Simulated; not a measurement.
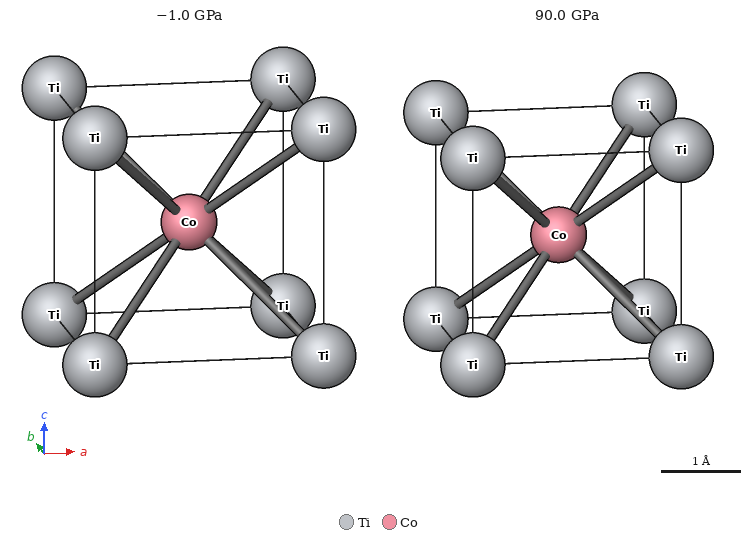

Crystalline TiCo (set up in Pm-3m), relaxed (cell and atoms) at several target pressures. The picture shows the first and the last member. The picture is a ball-and-stick view of the cell of the calculation, seen slightly off an axis.

Computed with an electronic-structure code: DFT PBEsol, scalar-relativistic, plane waves, PAW. Set-up: plane-wave cutoff 420 eV; k-point mesh 14 × 14 × 14 at −1.0 to 25.0, 16 × 16 × 16 at 50.0 and 90.0 GPa; occupations gaussian; smearing width 0.1 eV; collinear spin; cell and atoms relaxed; force threshold 0.008 eV/Å.

```json
{"pressure (GPa)": "−1.0", "volume (Å³/atom)": "12.760", "a (Å)": "2.944"}
{"pressure (GPa)": "0.0", "volume (Å³/atom)": "12.687", "a (Å)": "2.939"}
{"pressure (GPa)": "1.0", "volume (Å³/atom)": "12.617", "a (Å)": "2.933"}
{"pressure (GPa)": "4.0", "volume (Å³/atom)": "12.421", "a (Å)": "2.918"}
{"pressure (GPa)": "12.0", "volume (Å³/atom)": "?", "a (Å)": "?"}
{"pressure (GPa)": "25.0", "volume (Å³/atom)": "11.390", "a (Å)": "2.835"}
{"pressure (GPa)": "50.0", "volume (Å³/atom)": "10.561", "a (Å)": "2.764"}
{"pressure (GPa)": "90.0", "volume (Å³/atom)": "9.648", "a (Å)": "2.682"}
```

### Estimate the missing row from the others, and compare with the calculation.

Murnaghan's form V = V₀(1 + B′P/B₀)^(−1/B′), with V₀ = 12.687 Å³ from the row at zero pressure, fits the other rows with B₀ = 188 GPa and B′ = 3.77 (largest miss 0.009 Å³). At 12.0 GPa it gives 12.687 × (1 + 3.77 × 12.0/188)^(−1/3.77) = 11.982 Å³ per atom. The calculation gives 11.971 Å³/atom (a = 2.882 Å). The estimate is 0.011 Å³/atom too high. From the first member to the last: Ti–Ti 2.944 → 2.682 Å, Co–Ti 2.550 → 2.323 Å.

The whole series:

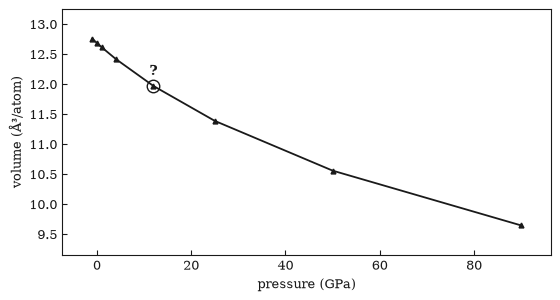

The cells carry a magnetic moment (0.7 to 0.0 μB per cell, summed over the sites, first to last member); only the order that this cell allows was tried.

Time and hardware: 8 of the runs behind this (inputs of 2 atoms) took 19 to 34 s of wall time each (median 27 s), on one thread of Intel Xeon 6975P-C (Granite Rapids). Among them: PBEsol cell relaxation, 27 s. Launch command: `dft run input.yaml --threads 1 --pin off --max-ram 2560MiB --backend cpu --events-out ev --progress --plain --runs-dir out`. The hosts were shared, so the times are rough. The program was a development build.
